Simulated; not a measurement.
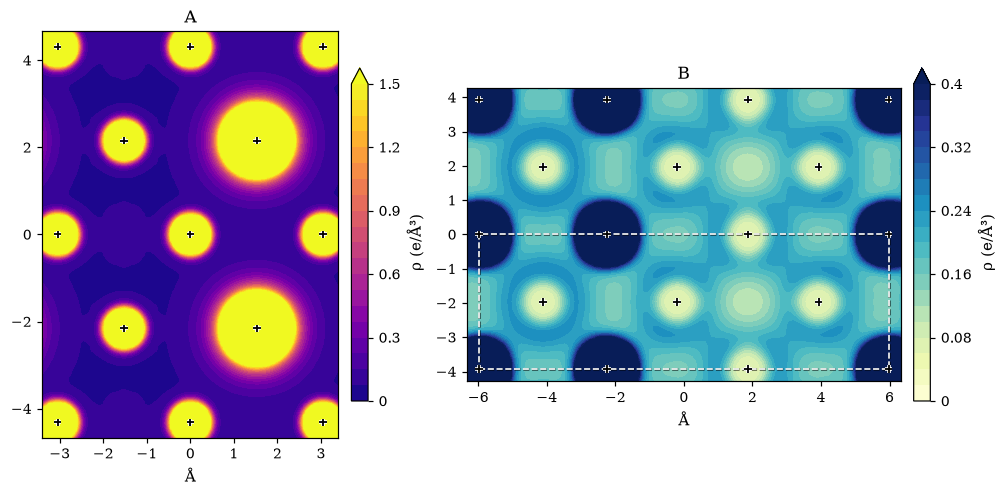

The valence charge density (pseudo) of 2 systems, each on a plane through atoms (crosses mark nuclei in the plane).

All numbers below come from DFT LDA, scalar-relativistic, plane waves, PAW.

System 1: TiAl2, the (100) plane of the conventional cell. Space group Cmmm; computed without spin polarisation.

```cif
data_structure
_symmetry_space_group_name_H-M 'P 1'
_symmetry_Int_Tables_number 1
_cell_length_a 3.8638
_cell_length_b 11.9472
_cell_length_c 3.9315
_cell_angle_alpha 90.000
_cell_angle_beta 90.000
_cell_angle_gamma 90.000
_cell_volume 181.48
loop_
_atom_site_label
_atom_site_type_symbol
_atom_site_fract_x
_atom_site_fract_y
_atom_site_fract_z
_atom_site_occupancy
Ti1 Ti 0.00000 0.34394 0.00000 1
Ti2 Ti 0.50000 0.84394 0.00000 1
Ti3 Ti 0.00000 0.65606 0.00000 1
Ti4 Ti 0.50000 0.15606 0.00000 1
Al1 Al 0.00000 0.00000 0.00000 1
Al2 Al 0.50000 0.50000 0.00000 1
Al3 Al 0.00000 0.17302 0.50000 1
Al4 Al 0.50000 0.67302 0.50000 1
Al5 Al 0.00000 0.82698 0.50000 1
Al6 Al 0.50000 0.32698 0.50000 1
Al7 Al 0.00000 0.50000 0.50000 1
Al8 Al 0.50000 0.00000 0.50000 1
```

System 2: Li3Au, the (101) plane of the conventional cell. Space group Fm-3m.

```
CELL_PARAMETERS angstrom
6.09787 0.00000 0.00000
0.00000 6.09787 0.00000
0.00000 0.00000 6.09787
ATOMIC_POSITIONS crystal
Li 0.25000 0.25000 0.25000
Li 0.75000 0.75000 0.25000
Li 0.75000 0.25000 0.75000
Li 0.25000 0.75000 0.75000
Li 0.75000 0.25000 0.25000
Li 0.25000 0.75000 0.25000
Li 0.25000 0.25000 0.75000
Li 0.75000 0.75000 0.75000
Li 0.50000 0.00000 0.00000
Li 0.00000 0.50000 0.00000
Li 0.00000 0.00000 0.50000
Li 0.50000 0.50000 0.50000
Au 0.00000 0.00000 0.00000
Au 0.50000 0.50000 0.00000
Au 0.50000 0.00000 0.50000
Au 0.00000 0.50000 0.50000
```

Which map belongs to which system?

Answer. Panel A is system 2, Li3Au: the plane holds Li and Au. Li–Li (2.64 Å): the density is about 0.06 e/Å³ at the midpoint. Panel B is system 1, TiAl2: the plane holds Ti and Al. Ti–Al (2.71 Å): the density is about 0.23 e/Å³ at the midpoint.

Run times: of two timed runs behind this (LDA cell relaxation; inputs of 4 to 6 atoms), the shorter needed 23 s of wall time and the longer 55 s, on 1 to 2 threads of Arm Neoverse V1. Launch command of the longer: `dft run input.yaml --threads 2 --pin off --max-ram 6144MiB --backend cpu --events-out ev --progress --plain --runs-dir out`. The hosts were shared, so the times are rough. The program was a development build.
